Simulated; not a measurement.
System: wurtzite CuCl, space group P6_3mc (No. 186), 4 atoms in the cell. The cell is scaled at fixed shape and fractional positions. At 21.04 Å³/atom, a = 3.897 Å, c = 6.399 Å (hexagonal axes). Method: PBE, all-electron LAPW, no spin polarisation, no spin-orbit coupling, 12×12×7 k mesh, Fermi-Dirac smearing of 0.03 eV.

At 21.04 Å³/atom the lowest conduction level lies 0.46 eV (Γ) above the valence top at Γ.

**How does this level move from 19.98 Å³/atom to 21.68 Å³/atom?**

Γ falls by 0.13 eV. A straight line against ln V has a slope of −1.6 eV at Γ.

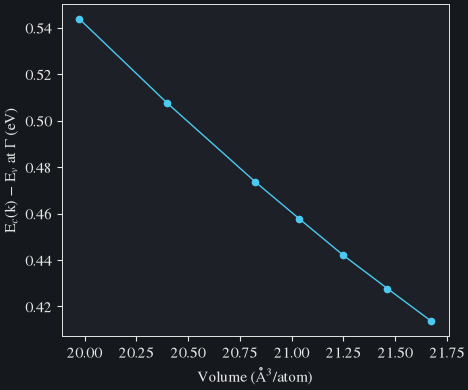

Lowest conduction level at Γ, counted from the valence-band top at Γ.

| volume | Γ (eV) | pressure (GPa) |
| --- | --- | --- |
| 19.98 Å³/atom | 0.54 | 0.2 |
| 20.40 Å³/atom | 0.51 | −0.8 |
| 20.83 Å³/atom | 0.47 | −1.7 |
| 21.04 Å³/atom | 0.46 | −2.0 |
| 21.25 Å³/atom | 0.44 | −2.4 |
| 21.46 Å³/atom | 0.43 | −2.7 |
| 21.68 Å³/atom | 0.41 | −3.1 |

LDA, GGA and most meta-GGA functionals understate gaps. The usual form of CuCl is zincblende.

Time and hardware: 7 timed runs behind this (inputs of 4 atoms) took 60 s to 2.9 min of wall time each (median 92 s), on one thread of various Arm Neoverse and Intel Xeon processors. The hosts were shared, so the times are rough. The program was a development build.
